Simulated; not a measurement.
## Single-point calculation, with input and output: ZrSiO4

- system: ZrSiO4 (I4₁/amd, 12 atoms in the cell)
- method: DFT LDA, scalar-relativistic, plane waves, PAW, PAW set soft_1, no spin polarisation

The structure derives from an entry of the Crystallography Open Database. Figures and captions count atoms from 1; the log counts them from 0 in places.

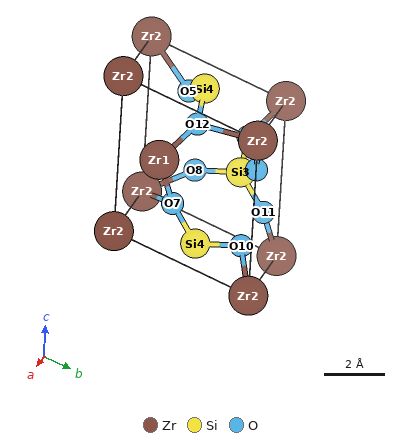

*The input geometry (ball-and-stick view of the cell of the calculation, seen slightly off an axis; atoms are numbered from 1 in the order of the input).*

The input:
```yaml
crystal:
  lattice:
    - [-3.0314081959, 3.0314081959, 3.0596002921]
    - [3.0314081959, -3.0314081959, 3.0596002921]
    - [3.0314081959, 3.0314081959, -3.0596002921]
  atoms:
    - { symbol: Zr, position: [0.75, 0.25, 0.5] }
    - { symbol: Zr, position: [0.0, 0.0, 0.0] }
    - { symbol: Si, position: [0.25, 0.75, 0.5] }
    - { symbol: Si, position: [0.5, 0.5, 0.0] }
    - { symbol: O, position: [0.1344835507, 0.319091644, 0.8153919067] }
    - { symbol: O, position: [0.069091644, 0.7536997373, 0.6846080933] }
    - { symbol: O, position: [0.5036997373, 0.319091644, 0.1846080933] }
    - { symbol: O, position: [0.069091644, 0.3844835507, 0.3153919067] }
    - { symbol: O, position: [0.6155164493, 0.930908356, 0.6846080933] }
    - { symbol: O, position: [0.680908356, 0.8655164493, 0.1846080933] }
    - { symbol: O, position: [0.2463002627, 0.930908356, 0.3153919067] }
    - { symbol: O, position: [0.680908356, 0.4963002627, 0.8153919067] }
basis:
  ecutwfc: 520.0
kpoints:
  mp_grid: { grid: [6, 6, 6] }
hamiltonian:
  xc: lda
  pseudopotentials: { kind: paw, paw: { folder: soft_1 } }
scf:
  occupations: { method: gaussian, width: 0.05 }
output:
  forces: true
  stress: true
  eigenvalues: true
  write_density: true
  write_potential: true
  elf: true
  volumetric_format: npy
```

Run on 4 threads of Arm Neoverse V2, 24 GiB of memory available, shared host.

Run as:
```bash
dft run input.yaml --threads 4 --pin off --max-ram 8192MiB --backend cpu --events-out ev --progress --plain --runs-dir out
```

Log:
```
Warning: [file] the record states the generating functional pbe (its physics header spells it `PBE`), which answers neither for hamiltonian.xc's functional nor for the lda family's — results may be inconsistent (PPs are generated against a specific XC)
Warning: [file] the record states the generating functional pbe (its physics header spells it `PBE`), which answers neither for hamiltonian.xc's functional nor for the lda family's — results may be inconsistent (PPs are generated against a specific XC)
Warning: [file] the record states the generating functional pbe (its physics header spells it `PBE`), which answers neither for hamiltonian.xc's functional nor for the lda family's — results may be inconsistent (PPs are generated against a specific XC)
Engine: dft, aarch64-unknown-linux-gnu
Pseudopotentials: kind: paw
Pseudopotential: Zr, paw, valence charge 12, recommended cutoff 420 eV (normal), [file]
Pseudopotential: Si, paw, valence charge 4, recommended cutoff 420 eV (normal), [file]
Pseudopotential: O, paw, valence charge 6, recommended cutoff 420 eV (normal), [file]
Functional definition: SPW92
  exchange = slater_x
  correlation = pw_c
Crystal: 12 atoms, lattice volume = 112.464 Å³
Basis set: ecut = 520 eV, 3051 PW (Γ)
Bands: 52, of which v1, the nominal top of the filled ones, is band 40 counted from 1 (39 counted from 0)
Symmetry: 16 space group operations
Space group: I41/amd (ITA 141), of the structure as read, at distance tolerance 4.8e-5 Å
k-points: 30 of 216
Non-local potential: Zr, projectors of the file, l = 0: 3, l = 1: 2, l = 2: 2, l = 3: 1
Non-local potential: Si, projectors of the file, l = 0: 2, l = 1: 2, l = 2: 1
Non-local potential: O, projectors of the file, l = 0: 2, l = 1: 2, l = 2: 1
PAW form: soft (Blöchl's): semilocal exchange-correlation on the pseudo side does not see the compensation charge
PAW frozen core: Zr, regenerated for the run's functional, and the local potential with it (the file was generated under x = pbe(κ = 0.804, μ = 0.2195149727645171), c = pbe(β = 0.06672455060314922))
PAW frozen core: Si, regenerated for the run's functional, and the local potential with it (the file was generated under x = pbe(κ = 0.804, μ = 0.2195149727645171), c = pbe(β = 0.06672455060314922))
PAW frozen core: O, regenerated for the run's functional, and the local potential with it (the file was generated under x = pbe(κ = 0.804, μ = 0.2195149727645171), c = pbe(β = 0.06672455060314922))
PAW one-centre angular grid: Zr, 590 points (default); XC on 64 Gauss nodes
PAW one-centre angular grid: Si, 110 points (default); XC on 64 Gauss nodes
PAW one-centre angular grid: O, 110 points (default); XC on 64 Gauss nodes
Initial density: superposition of atomic densities (chi_scale 0.1, normalization cell, long waves kept (reshape's long-wave potential 0.01 eV rms))
Initial wavefunctions: pseudopotential atomic-orbital guess
Functional: x = slater, c = lda
SCF iter   1: F=—  HF=-13836.077559 eV  |F-HF|=—  |Δ(HF+E_count)|=         —  Δρ=1.09e-1  dr2=1.57e1  ethr=3.10e-3  ⟨swp⟩=6.2  Hψ=6458  notcnv=0  defer=1
preconditioner: auto → Resta (q_TF=auto, 2.578 Å⁻¹)  ε∞=4.0  [insulator: Δε(μ)=5.280 eV  Ē_g=17.510 eV  σ=0.050 eV  W_gap=1.00  n_scr=42 (ndim 8)  ℏωp=30.5 eV  f_vac=0.000  D(μ)=0.00/eV (n_scr^D=0)  ε∞_Penn≈4.0]
SCF iter   2: F=—  HF=-13831.904672 eV  |F-HF|=—  |Δ(HF+E_count)|=    4.17e0  Δρ=4.57e-2  dr2=2.85e0  ethr=3.10e-3  ⟨swp⟩=3.0  Hψ=3238  notcnv=0  defer=108
SCF iter   3: F=—  HF=-13831.066556 eV  |F-HF|=—  |Δ(HF+E_count)|=   8.38e-1  Δρ=1.67e-2  dr2=3.30e-1  ethr=3.10e-3  ⟨swp⟩=3.0  Hψ=2787  notcnv=0  defer=107
SCF iter   4: F=—  HF=-13830.979389 eV  |F-HF|=—  |Δ(HF+E_count)|=   8.72e-2  Δρ=5.18e-3  dr2=2.31e-2  ethr=4.13e-4  ⟨swp⟩=2.4  Hψ=2615  notcnv=0  defer=118
SCF iter   5: F=—  HF=-13830.975541 eV  |F-HF|=—  |Δ(HF+E_count)|=   3.85e-3  Δρ=7.14e-4  dr2=7.08e-4  ethr=2.88e-5  ⟨swp⟩=2.4  Hψ=2461  notcnv=0  defer=118
SCF iter   6: F=—  HF=-13830.975526 eV  |F-HF|=—  |Δ(HF+E_count)|=   1.51e-5  Δρ=1.80e-4  dr2=4.16e-5  ethr=8.85e-7  ⟨swp⟩=2.0  Hψ=2223  notcnv=0  defer=118
SCF iter   7: F=—  HF=-13830.975513 eV  |F-HF|=—  |Δ(HF+E_count)|=   1.27e-5  Δρ=3.11e-5  dr2=1.10e-6  ethr=5.20e-8  ⟨swp⟩=2.0  Hψ=2161  notcnv=0  defer=118
SCF iter   8: F=-13830.975513 eV  HF=-13830.975513 eV  |F-HF|=8.49e-10  |Δ(HF+E_count)|=   1.18e-7  Δρ=4.14e-6  dr2=1.29e-8  ethr=1.25e-10  ⟨swp⟩=17.3  Hψ=12846  notcnv=0
SCF 1 converged in 8 iterations: F = -13830.975513 eV  dr2 = 1.29e-8
  greatest PAW one-centre occupation: 0.994 electrons in one spin orbital (limit 2), on the Zr atom at site 1 (counted from 0), in its partial waves of l = 0
```

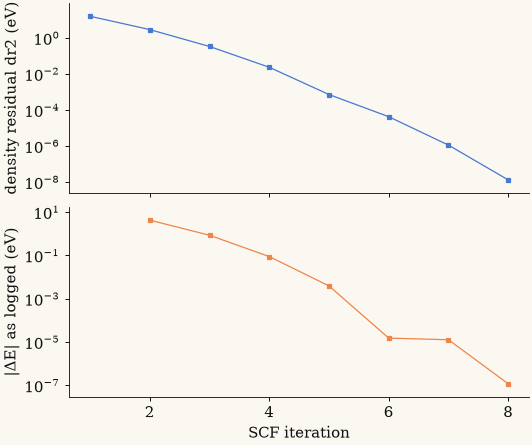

*Convergence of the self-consistent field: density residual dr2 and size of the energy change against the SCF iteration.*

The residual falls at every step.

```
SCF converged after 8 iterations
Free energy (F): -13830.975513 eV
Harris-Foulkes:  -13830.975513 eV  (|F-HF|=8.49e-10)
Internal energy: -13830.975513 eV  (E = F + TS)
E sigma→0 (E₀):  -13830.975513 eV
Fermi energy:    12.684561 eV
--- Per-component energies (eV) ---
  E_band       = -116.880001
  E_kinetic    = 2125.930733
  E_local      = -3894.499720  (includes V_loc(G=0)·N_el)
  E_nonlocal   = 644.089889
  E_hartree    = 1392.606642
  E_xc         = -1001.057258
  E_vxc        = -1209.432639  (∫ρ·V_xc dr)
  E_paw        = -7913.310951  (= ΣΔE_a)
  E_vpaw       = -568.180216  (= ΣTr[D̂ρ^β])
  E_aug_tail   = 0.001779  (compensation charges beyond the density's cutoff)
  E_ewald      = -5186.421461
  E_core_change = 1.684834  (= ΣΔE_core)
  E_smearing   = -0.000000  (= −TS)
  E_closure    = -0.000000  (closes the sum)
  Σ components = -13830.975513   (vs F -13830.975513, Δ=0.00e0)
--- Forces (eV/Å), atoms counted from 1 ---
  atom   1  Zr     0.00000000     0.00000000     0.00000000
  atom   2  Zr     0.00000000     0.00000000     0.00000000
  atom   3  Si     0.00000000    -0.00000000     0.00000000
  atom   4  Si    -0.00000000     0.00000000     0.00000000
  atom   5  O      0.00000000    -0.42784686     0.06775865
  atom   6  O      0.42784686     0.00000000     0.06775865
  atom   7  O     -0.00000000     0.42784686     0.06775865
  atom   8  O     -0.42784686     0.00000000     0.06775865
  atom   9  O      0.00000000     0.42784686    -0.06775865
  atom  10  O      0.42784686    -0.00000000    -0.06775865
  atom  11  O      0.00000000    -0.42784686    -0.06775865
  atom  12  O     -0.42784686     0.00000000    -0.06775865
  max |Σ_I F_I| component: 5.72e-17 eV/Å
--- Stress (GPa, compression-positive) ---
       51.599389      -0.000000       0.000000
       -0.000000      51.599389       0.000000
        0.000000       0.000000      18.003585
  P = ⅓ Tr σ = 40.4008 GPa (404.008 kbar)
--- Band table (eV; the first three rows and the last of 30) ---
  k-point 0: bands = ["-36.3657", "-36.2904", "-15.3692", "-15.3692", "-14.8514", "-14.8514", "-14.8391", "-14.7145", "-9.6213", "-8.4664", "-7.6343", "-7.3109", "-6.4506", "-6.4506", "-5.8666", "-5.8666", "2.1273", "3.3685", "3.7125", "3.9005", "3.9005", "4.5275", "4.8408", "4.9564", "6.3656", "6.7131", "6.9479", "6.9479", "7.8182", "7.8182", "7.8218", "7.8218", "8.8109", "8.8506", "8.8506", "9.0015", "9.2606", "9.8130", "9.8130", "9.8578", "16.2599", "16.3593", "16.5328", "16.5328", "16.5537", "16.9802", "16.9969", "16.9969", "18.4114", "19.5136", "19.7392", "20.3275"]
  k-point 1: bands = ["-36.3607", "-36.2954", "-15.3699", "-15.3446", "-14.9755", "-14.9015", "-14.7943", "-14.6317", "-9.4377", "-8.4301", "-7.5246", "-7.2745", "-6.5839", "-6.5366", "-6.0906", "-5.9952", "2.4390", "3.6404", "3.7947", "3.8103", "3.9427", "5.0140", "5.1087", "5.2892", "5.9200", "6.2660", "6.7282", "7.2586", "7.5505", "7.6304", "7.8183", "7.9414", "8.6562", "8.8318", "8.8616", "9.0451", "9.1116", "9.5357", "9.6276", "9.7042", "15.7518", "16.1470", "16.2455", "16.3762", "16.9210", "17.0022", "17.2490", "17.4968", "18.4146", "19.4762", "20.0302", "20.3694"]
  k-point 2: bands = ["-36.3469", "-36.3092", "-15.3488", "-15.2725", "-15.1439", "-15.0224", "-14.6953", "-14.5778", "-8.9702", "-8.3659", "-7.2192", "-7.1630", "-6.8619", "-6.7448", "-6.6054", "-6.3380", "3.2096", "3.8775", "3.9610", "4.3420", "4.3713", "5.2561", "5.4598", "5.7501", "5.7584", "5.8619", "6.1955", "6.8594", "7.4361", "7.4876", "7.5388", "8.2404", "8.4432", "8.6588", "8.7008", "8.8363", "8.9441", "9.0389", "9.2991", "9.3781", "15.2744", "15.6954", "16.2124", "16.2366", "16.6975", "17.0779", "17.6677", "18.4139", "18.5849", "19.5858", "19.9951", "20.4902"]
  k-point 29: bands = ["-36.3279", "-36.3279", "-15.4286", "-15.4286", "-14.8031", "-14.8031", "-14.7916", "-14.7916", "-8.9773", "-8.9773", "-7.5496", "-7.5496", "-6.2600", "-6.2600", "-6.0662", "-6.0662", "2.4994", "2.4994", "4.3842", "4.3842", "4.6852", "4.6852", "5.7203", "5.7203", "6.7315", "6.7315", "6.8630", "6.8630", "7.2077", "7.2077", "7.6112", "7.6112", "8.2580", "8.2580", "8.3394", "8.3394", "8.5596", "8.5596", "9.7271", "9.7271", "16.7632", "16.7632", "17.1674", "17.1674", "17.2652", "17.2652", "17.2778", "17.2778", "18.8877", "18.8877", "19.7058", "19.7058"]
```

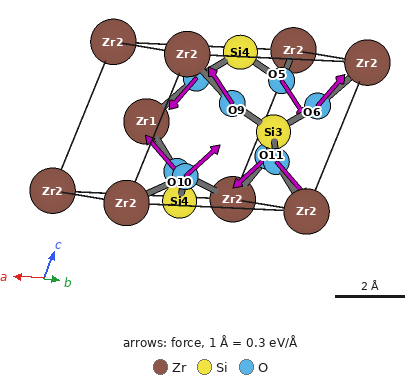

*Forces on the atoms as pink arrows (ball-and-stick view of the cell of the calculation, seen at an oblique angle; atoms are numbered from 1 in the order of the input).*

The largest act on all 8 O atoms (0.43 eV/Å). The geometry is not a stationary point of this energy.

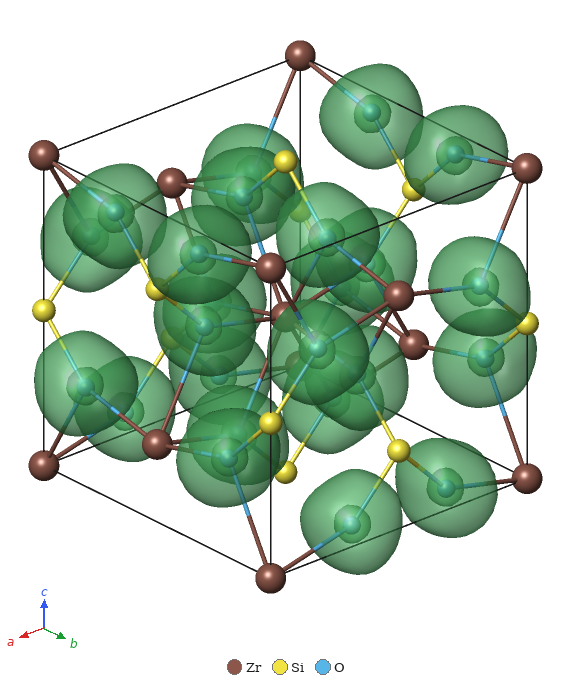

*Isosurface of the ELF at 0.65 (green), seen at an oblique angle. Core shells and regions of very low density are left out. Sticks mark near contacts. The outline is the cell set on symmetry axes.*

Values along the shortest contacts: Si–O (1.57 Å): the ELF peaks at about 0.85 between the atoms (a shared but strongly polarised pair). Zr–O (1.96 Å): the ELF peaks at about 0.85 in the valence shell of O, 0.6 Å from its nucleus, and drops to about 0.25 between the two atoms. In a PAW calculation such maps are meaningful between the atoms, not at the nuclei.

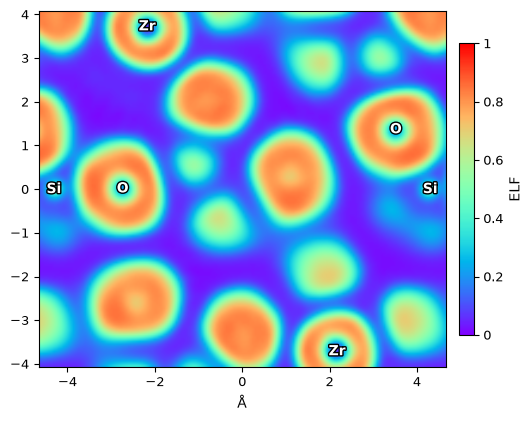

*ELF on the (111) plane of the conventional cell.*

Atoms in the plane: Zr, Si and O. Si–O (1.57 Å): the ELF peaks at about 0.85 between the atoms (a shared but strongly polarised pair). The strong features right at Zr lie inside the PAW spheres (semicore, d or f shells) and say nothing about bonding.

Summary:

| quantity | value |
| --- | --- |
| outcome | converged |
| space group (tolerance 0.01 Å) | I4₁/amd (141) |
| electrons treated | 80 |
| free energy | −13830.9755 eV |
| Fermi energy | 12.685 eV |
| gap on the k-point mesh | 5.18 eV |
| pressure | 40.40 GPa |
| largest force (length of the vector) | 0.433 eV/Å |
| wall time | 4.8 s (CPU time 19 s) |
| peak memory | 0.57 GiB |

Remarks:

Warnings of the run: the PAW datasets were made with another functional.
